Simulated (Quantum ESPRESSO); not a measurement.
## BaTiO3: band-structure run (part 2 of 3)

BaTiO3 (R3m, 5 atoms in the cell); Kohn-Sham DFT of a periodic cell, r2SCAN, SG15 PBE 1.2, no spin polarisation (Quantum ESPRESSO 7.5); cutoff 1197.3 eV, 5×5×5 k-mesh, fermi-dirac of 0.05 eV. The structure derives from an entry of the Crystallography Open Database.

Geometry of the input (Å; fractional positions):
```
2.8274  1.6324  2.3184
-2.8274  1.6324  2.3184
0.0000  -3.2648  2.3184
Ba 0.0000  0.0000  0.0000
Ti 0.4845  0.4845  0.4845
O  0.5086  0.0175  0.5086
O  0.0175  0.5086  0.5086
O  0.5086  0.5086  0.0175
```

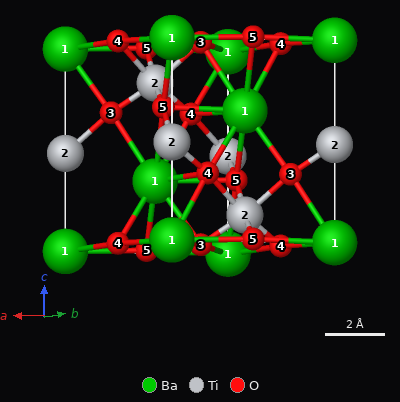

*The input geometry (ball-and-stick view of the cell 3 times as large as that of the calculation, set on its symmetry axes, seen at an oblique angle; atoms are numbered from 1 in the order of the input).*

## Log, continued
```
     total energy              =    -263.54244646 Ry
     estimated scf accuracy    <       0.00004013 Ry

     iteration #  9     ecut=    88.00 Ry     beta= 0.50
     Davidson diagonalization with overlap
     c_bands:  1 eigenvalues not converged
     c_bands:  1 eigenvalues not converged
     c_bands:  1 eigenvalues not converged
     c_bands:  1 eigenvalues not converged
     ethr =  1.00E-07,  avg # of iterations = 10.1

     total energy              =    -263.54262243 Ry
     estimated scf accuracy    <       0.00020433 Ry

     iteration # 10     ecut=    88.00 Ry     beta= 0.50
     Davidson diagonalization with overlap
     ethr =  1.00E-07,  avg # of iterations =  1.1

     total energy              =    -263.54262369 Ry
     estimated scf accuracy    <       0.00003902 Ry

     iteration # 11     ecut=    88.00 Ry     beta= 0.50
     Davidson diagonalization with overlap
     ethr =  9.76E-08,  avg # of iterations =  1.0

     total energy              =    -263.54262415 Ry
     estimated scf accuracy    <       0.00000102 Ry

     iteration # 12     ecut=    88.00 Ry     beta= 0.50
     Davidson diagonalization with overlap
     ethr =  2.54E-09,  avg # of iterations =  1.2

     total energy              =    -263.54262416 Ry
     estimated scf accuracy    <       0.00000025 Ry

     iteration # 13     ecut=    88.00 Ry     beta= 0.50
     Davidson diagonalization with overlap
     ethr =  6.20E-10,  avg # of iterations =  2.0

     total energy              =    -263.54262417 Ry
     estimated scf accuracy    <       0.00000004 Ry

     iteration # 14     ecut=    88.00 Ry     beta= 0.50
     Davidson diagonalization with overlap
     ethr =  9.22E-11,  avg # of iterations =  3.1

     total energy              =    -263.54262418 Ry
     estimated scf accuracy    <       0.00000002 Ry

     iteration # 15     ecut=    88.00 Ry     beta= 0.50
     Davidson diagonalization with overlap
     ethr =  4.20E-11,  avg # of iterations =  1.7

     End of self-consistent calculation

          k = 0.0000 0.0000 0.0000 (  6031 PWs)   bands (ev):

   -48.9740 -23.9976 -23.9976 -23.9974 -15.5361  -8.0206  -7.3938  -7.3938
    -0.1171  -0.1171  -0.1161   7.6714   7.6729   7.6729   8.6109   8.6109
     8.8389   9.4625   9.5741   9.5741  12.8608  12.8608  12.9870  15.0162
    15.0162  15.6690  15.6690  18.1282

          k = 0.0000-0.1729 0.1217 (  6045 PWs)   bands (ev):

   -48.9736 -24.0174 -23.9969 -23.9967 -15.4931  -8.0517  -7.3836  -7.3404
    -0.0601  -0.0586   0.0111   7.0474   7.5640   7.5759   8.2704   8.3096
     8.6247   8.9134   9.4028   9.4142  12.9212  13.3415  13.4068  15.0117
    15.8452  16.3438  16.4040  19.0711

          k = 0.0000-0.3458 0.2435 (  6026 PWs)   bands (ev):

   -48.9731 -24.0492 -23.9958 -23.9956 -15.4217  -8.1956  -7.3671  -7.1403
     0.0364   0.0407   0.2162   6.1137   7.2825   7.2947   7.9274   7.9488
     8.3353   8.3940   9.0515   9.1476  13.0024  14.1333  14.2378  14.9905
    16.6552  17.5049  17.9331  19.0393

          k =-0.1497 0.0864 0.1217 (  6045 PWs)   bands (ev):

   -48.9736 -24.0174 -23.9969 -23.9967 -15.4931  -8.0517  -7.3836  -7.3404
    -0.0601  -0.0586   0.0111   7.0474   7.5640   7.5759   8.2704   8.3096
     8.6247   8.9134   9.4028   9.4142  12.9212  13.3415  13.4068  15.0117
    15.8452  16.3438  16.4040  19.0708

          k =-0.1497-0.0864 0.2435 (  6045 PWs)   bands (ev):

   -48.9733 -24.0168 -24.0163 -23.9961 -15.4558  -8.0049  -7.3636  -7.3391
    -0.1407   0.0026   0.1233   6.8012   7.2089   7.5299   7.6607   8.0635
     8.4410   8.9045   9.2224   9.4187  13.3353  13.4415  13.6507  15.4012
    16.3479  16.8829  17.1121  19.1831

          k =-0.1497-0.2593 0.3652 (  6050 PWs)   bands (ev):

   -48.9727 -24.0481 -24.0151 -23.9950 -15.3934  -8.0420  -7.3386  -7.2035
    -0.0795   0.0999   0.1189   6.0610   6.8766   7.0802   7.3058   7.8054
     8.3573   8.7219   9.0025   9.3079  13.4309  14.1784  14.2873  15.4645
    17.1945  17.8688  18.6355  19.5546

          k =-0.1497 0.4322-0.1217 (  6047 PWs)   bands (ev):

   -48.9727 -24.0482 -24.0151 -23.9950 -15.3929  -8.0435  -7.3395  -7.2030
    -0.0849   0.1027   0.1285   6.0382   6.7687   7.2160   7.3005   7.8167
     8.3867   8.6795   8.9886   9.3308  13.4169  14.1573  14.2903  15.4607
    17.2037  17.8614  18.6351  19.5650

          k =-0.1497 0.2593 0.0000 (  6036 PWs)   bands (ev):

   -48.9733 -24.0178 -24.0153 -23.9961 -15.4552  -8.0074  -7.3660  -7.3371
    -0.1425   0.0023   0.1355   6.7899   7.0743   7.5205   7.8045   8.0747
     8.4820   8.8281   9.2487   9.4591  13.2408  13.4768  13.6345  15.3910
    16.3799  16.8617  17.1155  19.2017

          k =-0.2995 0.1729 0.2435 (  6026 PWs)   bands (ev):

   -48.9731 -24.0492 -23.9958 -23.9956 -15.4217  -8.1956  -7.3671  -7.1403
     0.0364   0.0407   0.2163   6.1137   7.2825   7.2948   7.9274   7.9488
     8.3353   8.3940   9.0515   9.1476  13.0024  14.1333  14.2378  14.9905
    16.6552  17.5049  17.9331  19.0393

          k =-0.2995-0.0000 0.3652 (  6050 PWs)   bands (ev):

   -48.9727 -24.0481 -24.0151 -23.9950 -15.3934  -8.0420  -7.3386  -7.2035
    -0.0795   0.0999   0.1189   6.0610   6.8766   7.0802   7.3058   7.8054
     8.3573   8.7219   9.0025   9.3079  13.4309  14.1784  14.2873  15.4645
    17.1945  17.8688  18.6355  19.5548

          k =-0.2995-0.1729 0.4869 (  6046 PWs)   bands (ev):

   -48.9721 -24.0464 -24.0463 -23.9939 -15.3462  -7.7968  -7.3107  -7.2748
    -0.1886  -0.1023   0.2248   5.8590   6.1763   6.3358   7.3198   7.3962
     8.3637   8.8502   9.0801   9.7825  14.1909  14.2489  14.5926  15.6235
    18.2002  18.4967  18.9002  20.3446

          k =-0.2995 0.5187 0.0000 (  6042 PWs)   bands (ev):

   -48.9721 -24.0472 -24.0455 -23.9939 -15.3459  -7.7978  -7.3175  -7.2682
    -0.1931  -0.0933   0.2247   5.8372   6.0844   6.4538   7.2920   7.4262
     8.3632   8.8912   9.0304   9.7852  14.1748  14.2475  14.5983  15.6187
    18.1690  18.5280  18.9161  20.3461

          k =-0.2995 0.3458 0.1217 (  6047 PWs)   bands (ev):

   -48.9727 -24.0482 -24.0151 -23.9950 -15.3929  -8.0435  -7.3395  -7.2030
    -0.0849   0.1027   0.1285   6.0382   6.7687   7.2160   7.3005   7.8167
     8.3867   8.6795   8.9886   9.3308  13.4169  14.1573  14.2903  15.4607
    17.2037  17.8614  18.6351  19.5652

          k = 0.1497 0.0864 0.1217 (  6045 PWs)   bands (ev):

   -48.9736 -24.0174 -23.9969 -23.9967 -15.4931  -8.0517  -7.3836  -7.3404
    -0.0601  -0.0586   0.0111   7.0474   7.5640   7.5759   8.2704   8.3096
     8.6247   8.9134   9.4028   9.4142  12.9212  13.3415  13.4068  15.0117
    15.8452  16.3438  16.4040  19.0707

          k = 0.1497-0.0864 0.2435 (  6045 PWs)   bands (ev):

   -48.9733 -24.0168 -24.0163 -23.9961 -15.4558  -8.0049  -7.3636  -7.3391
    -0.1407   0.0026   0.1233   6.8012   7.2089   7.5299   7.6607   8.0635
     8.4410   8.9045   9.2224   9.4187  13.3353  13.4415  13.6507  15.4012
    16.3479  16.8829  17.1121  19.1830

          k = 0.1497-0.2593 0.3652 (  6050 PWs)   bands (ev):

   -48.9727 -24.0481 -24.0151 -23.9950 -15.3934  -8.0420  -7.3386  -7.2035
    -0.0795   0.0999   0.1189   6.0610   6.8766   7.0802   7.3058   7.8054
     8.3573   8.7219   9.0025   9.3079  13.4309  14.1784  14.2873  15.4645
    17.1945  17.8688  18.6355  19.5568

          k = 0.1497 0.4322-0.1217 (  6047 PWs)   bands (ev):

   -48.9727 -24.0482 -24.0151 -23.9950 -15.3929  -8.0435  -7.3395  -7.2030
    -0.0849   0.1027   0.1285   6.0382   6.7687   7.2160   7.3005   7.8167
     8.3867   8.6795   8.9886   9.3308  13.4169  14.1573  14.2903  15.4607
    17.2037  17.8614  18.6351  19.5651

          k = 0.1497 0.2593 0.0000 (  6036 PWs)   bands (ev):

   -48.9733 -24.0178 -24.0153 -23.9961 -15.4552  -8.0074  -7.3660  -7.3371
    -0.1425   0.0023   0.1355   6.7899   7.0743   7.5205   7.8045   8.0747
     8.4820   8.8281   9.2487   9.4591  13.2408  13.4768  13.6345  15.3910
    16.3799  16.8617  17.1155  19.2022

          k = 0.0000 0.1729 0.2435 (  6045 PWs)   bands (ev):

   -48.9733 -24.0168 -24.0163 -23.9961 -15.4558  -8.0049  -7.3636  -7.3391
    -0.1407   0.0026   0.1233   6.8012   7.2089   7.5299   7.6607   8.0635
     8.4410   8.9045   9.2224   9.4187  13.3353  13.4415  13.6506  15.4012
    16.3479  16.8829  17.1121  19.1832

          k = 0.0000-0.0000 0.3652 (  6031 PWs)   bands (ev):

   -48.9729 -24.0159 -24.0156 -24.0156 -15.4227  -7.9176  -7.3410  -7.3409
    -0.1882  -0.1882   0.2802   6.5740   7.1640   7.1640   7.7671   7.7671
     7.8584   9.1969   9.2175   9.2175  13.7099  13.7149  13.7149  16.3226
    16.3226  17.4657  17.4657  18.9386

          k = 0.0000-0.1729 0.4869 (  6056 PWs)   bands (ev):

   -48.9723 -24.0471 -24.0144 -24.0144 -15.3669  -7.8843  -7.3039  -7.2288
    -0.2658  -0.1529   0.1795   6.0345   6.7370   7.0849   7.1485   7.6028
     7.9702   8.9367   9.2439   9.2452  13.8139  14.3081  14.3364  16.2669
    17.3645  18.2678  18.6676  19.4079

          k = 0.0000 0.5187 0.0000 (  6046 PWs)   bands (ev):

   -48.9723 -24.0472 -24.0144 -24.0143 -15.3663  -7.8862  -7.3040  -7.2298
    -0.2643  -0.1555   0.1916   5.9932   6.6346   7.0996   7.2980   7.5854
     7.9683   8.9449   9.2301   9.2695  13.7991  14.2569  14.3397  16.2736
    17.3771  18.2546  18.6495  19.4045

          k = 0.0000 0.3458 0.1217 (  6032 PWs)   bands (ev):

   -48.9729 -24.0176 -24.0156 -24.0140 -15.4217  -7.9195  -7.3438  -7.3411
    -0.1873  -0.1857   0.2941   6.5199   7.0295   7.1706   7.7556   7.7734
     8.0273   9.0811   9.3055   9.3389  13.4910  13.7271  13.7565  16.3286
    16.3781  17.4382  17.4459  18.9169

          k =-0.1497 0.2593 0.3652 (  6050 PWs)   bands (ev):

   -48.9727 -24.0481 -24.0151 -23.9950 -15.3934  -8.0420  -7.3386  -7.2035
    -0.0795   0.0999   0.1189   6.0610   6.8766   7.0802   7.3058   7.8054
     8.3573   8.7219   9.0025   9.3079  13.4309  14.1784  14.2873  15.4645
    17.1945  17.8688  18.6355  19.5548

          k =-0.1497 0.0864 0.4869 (  6056 PWs)   bands (ev):

   -48.9723 -24.0471 -24.0144 -24.0143 -15.3669  -7.8843  -7.3039  -7.2288
    -0.2658  -0.1529   0.1795   6.0345   6.7370   7.0849   7.1485   7.6028
     7.9703   8.9367   9.2439   9.2452  13.8139  14.3081  14.3364  16.2669
    17.3645  18.2678  18.6676  19.4077

          k =-0.1497-0.0864 0.6087 (  6036 PWs)   bands (ev):

   -48.9718 -24.0456 -24.0453 -24.0132 -15.3228  -7.6276  -7.2679  -7.2439
    -0.3916  -0.3872  -0.0405   5.8653   6.3312   6.6184   7.2122   7.4915
     7.6885   9.1238   9.3142   9.7753  14.3819  14.4440  14.6655  16.6241
    18.1221  18.5432  18.9640  19.3299

          k =-0.1497 0.6051 0.1217 (  6023 PWs)   bands (ev):

   -48.9718 -24.0464 -24.0446 -24.0131 -15.3224  -7.6256  -7.2746  -7.2412
    -0.3996  -0.3797  -0.0330   5.8308   6.2955   6.6587   7.1840   7.5313
     7.7022   9.1661   9.3000   9.7750  14.3311  14.4342  14.6776  16.6301
    18.0900  18.5363  18.9838  19.2798

          k =-0.1497 0.4322 0.2435 (  6054 PWs)   bands (ev):

   -48.9723 -24.0472 -24.0157 -24.0131 -15.3663  -7.8821  -7.3064  -7.2318
    -0.2646  -0.1558   0.1938   6.0093   6.6550   7.0490   7.1897   7.6066
     8.0035   9.0654   9.2113   9.2844  13.6819  14.2473  14.3875  16.3180
    17.3437  18.2472  18.6418  19.2874

          k = 0.4492-0.0864-0.1217 (  6047 PWs)   bands (ev):

   -48.9727 -24.0482 -24.0151 -23.9950 -15.3929  -8.0435  -7.3395  -7.2030
    -0.0849   0.1027   0.1285   6.0382   6.7687   7.2160   7.3005   7.8167
     8.3867   8.6795   8.9886   9.3308  13.4169  14.1573  14.2903  15.4607
    17.2037  17.8614  18.6351  19.5650

          k = 0.4492-0.2593-0.0000 (  6046 PWs)   bands (ev):

   -48.9723 -24.0472 -24.0144 -24.0143 -15.3663  -7.8862  -7.3040  -7.2298
    -0.2643  -0.1555   0.1916   5.9932   6.6346   7.0996   7.2980   7.5854
     7.9683   8.9449   9.2301   9.2695  13.7991  14.2569  14.3397  16.2736
    17.3771  18.2546  18.6495  19.4045

          k = 0.4492-0.4322 0.1217 (  6023 PWs)   bands (ev):

   -48.9718 -24.0464 -24.0446 -24.0131 -15.3224  -7.6256  -7.2746  -7.2412
    -0.3996  -0.3797  -0.0330   5.8308   6.2955   6.6587   7.1840   7.5313
     7.7022   9.1661   9.3000   9.7750  14.3311  14.4342  14.6776  16.6301
    18.0900  18.5363  18.9838  19.2799

          k = 0.4492 0.2593-0.3652 (  6027 PWs)   bands (ev):

   -48.9718 -24.0456 -24.0454 -24.0131 -15.3225  -7.6225  -7.2680  -7.2509
    -0.3960  -0.3905  -0.0247   5.8386   6.3368   6.5780   7.1737   7.4850
     7.7755   9.1926   9.3121   9.7712  14.2771  14.4538  14.6828  16.6489
    18.0796  18.4739  18.9599  19.3682

          k = 0.4492 0.0864-0.2435 (  6054 PWs)   bands (ev):

   -48.9723 -24.0472 -24.0157 -24.0131 -15.3663  -7.8821  -7.3064  -7.2318
    -0.2646  -0.1558   0.1938   6.0093   6.6550   7.0490   7.1897   7.6066
     8.0035   9.0654   9.2113   9.2844  13.6819  14.2473  14.3875  16.3180
    17.3437  18.2472  18.6418  19.2875

          k = 0.2995 0.0000 0.0000 (  6036 PWs)   bands (ev):

   -48.9733 -24.0178 -24.0153 -23.9961 -15.4552  -8.0074  -7.3660  -7.3371
    -0.1425   0.0023   0.1355   6.7899   7.0743   7.5205   7.8045   8.0747
     8.4820   8.8281   9.2487   9.4591  13.2408  13.4768  13.6345  15.3910
    16.3799  16.8617  17.1155  19.2020

          k = 0.2995-0.1729 0.1217 (  6032 PWs)   bands (ev):

   -48.9729 -24.0176 -24.0156 -24.0140 -15.4217  -7.9195  -7.3438  -7.3411
    -0.1873  -0.1857   0.2941   6.5199   7.0295   7.1706   7.7556   7.7734
     8.0273   9.0811   9.3055   9.3389  13.4910  13.7271  13.7565  16.3286
    16.3781  17.4382  17.4459  18.9169

          k = 0.2995-0.3458 0.2435 (  6054 PWs)   bands (ev):

   -48.9723 -24.0472 -24.0157 -24.0131 -15.3663  -7.8821  -7.3064  -7.2318
    -0.2646  -0.1558   0.1938   6.0093   6.6550   7.0490   7.1897   7.6066
     8.0035   9.0654   9.2113   9.2844  13.6819  14.2473  14.3875  16.3180
    17.3437  18.2472  18.6418  19.2874

          k = 0.2995 0.3458-0.2435 (  6054 PWs)   bands (ev):

   -48.9723 -24.0472 -24.0157 -24.0131 -15.3663  -7.8821  -7.3064  -7.2318
    -0.2646  -0.1558   0.1938   6.0093   6.6550   7.0490   7.1897   7.6066
     8.0035   9.0654   9.2113   9.2844  13.6819  14.2473  14.3875  16.3180
    17.3437  18.2472  18.6418  19.2874

          k = 0.2995 0.1729-0.1217 (  6032 PWs)   bands (ev):

   -48.9729 -24.0176 -24.0156 -24.0140 -15.4217  -7.9195  -7.3438  -7.3411
    -0.1873  -0.1857   0.2941   6.5199   7.0295   7.1706   7.7556   7.7734
     8.0273   9.0811   9.3055   9.3389  13.4910  13.7271  13.7565  16.3286
    16.3781  17.4382  17.4459  18.9169

          k = 0.2995 0.1729 0.2435 (  6026 PWs)   bands (ev):

   -48.9731 -24.0492 -23.9958 -23.9956 -15.4217  -8.1956  -7.3671  -7.1403
     0.0364   0.0407   0.2162   6.1137   7.2825   7.2948   7.9274   7.9488
     8.3353   8.3940   9.0515   9.1476  13.0024  14.1333  14.2378  14.9905
    16.6552  17.5049  17.9331  19.0393

          k = 0.2995-0.0000 0.3652 (  6050 PWs)   bands (ev):

   -48.9727 -24.0481 -24.0151 -23.9950 -15.3934  -8.0420  -7.3386  -7.2035
    -0.0795   0.0999   0.1189   6.0610   6.8766   7.0802   7.3058   7.8054
     8.3573   8.7219   9.0025   9.3079  13.4309  14.1784  14.2873  15.4645
    17.1945  17.8688  18.6355  19.5547

          k = 0.2995-0.1729 0.4869 (  6046 PWs)   bands (ev):

   -48.9721 -24.0464 -24.0463 -23.9939 -15.3462  -7.7968  -7.3107  -7.2748
    -0.1886  -0.1023   0.2248   5.8590   6.1763   6.3358   7.3198   7.3962
     8.3637   8.8502   9.0801   9.7825  14.1909  14.2489  14.5926  15.6235
    18.2002  18.4967  18.9002  20.3438

          k = 0.2995 0.5187 0.0000 (  6042 PWs)   bands (ev):

   -48.9721 -24.0472 -24.0455 -23.9939 -15.3459  -7.7978  -7.3175  -7.2682
    -0.1931  -0.0933   0.2247   5.8372   6.0844   6.4538   7.2920   7.4262
     8.3632   8.8912   9.0304   9.7852  14.1748  14.2475  14.5983  15.6187
    18.1690  18.5280  18.9161  20.3435

          k = 0.2995 0.3458 0.1217 (  6047 PWs)   bands (ev):

   -48.9727 -24.0482 -24.0151 -23.9950 -15.3929  -8.0435  -7.3395  -7.2030
    -0.0849   0.1027   0.1285   6.0382   6.7687   7.2160   7.3005   7.8167
     8.3867   8.6795   8.9886   9.3308  13.4169  14.1573  14.2903  15.4607
    17.2037  17.8614  18.6351  19.5650

          k = 0.1497 0.2593 0.3652 (  6050 PWs)   bands (ev):

   -48.9727 -24.0481 -24.0151 -23.9950 -15.3934  -8.0420  -7.3386  -7.2035
    -0.0795   0.0999   0.1189   6.0610   6.8766   7.0802   7.3058   7.8054
     8.3573   8.7219   9.0025   9.3079  13.4309  14.1784  14.2873  15.4645
    17.1945  17.8688  18.6355  19.5554

          k = 0.1497 0.0864 0.4869 (  6056 PWs)   bands (ev):

   -48.9723 -24.0471 -24.0144 -24.0143 -15.3669  -7.8843  -7.3039  -7.2288
    -0.2658  -0.1529   0.1795   6.0345   6.7370   7.0849   7.1485   7.6028
     7.9703   8.9367   9.2439   9.2452  13.8139  14.3081  14.3364  16.2669
    17.3645  18.2678  18.6676  19.4078

          k = 0.1497-0.0864 0.6087 (  6036 PWs)   bands (ev):
```

The r2SCAN band structure behind this (5 atoms in its input) needed 12 min (wall time) on 2 MPI ranks of Arm Neoverse V1. The host was shared with other jobs.
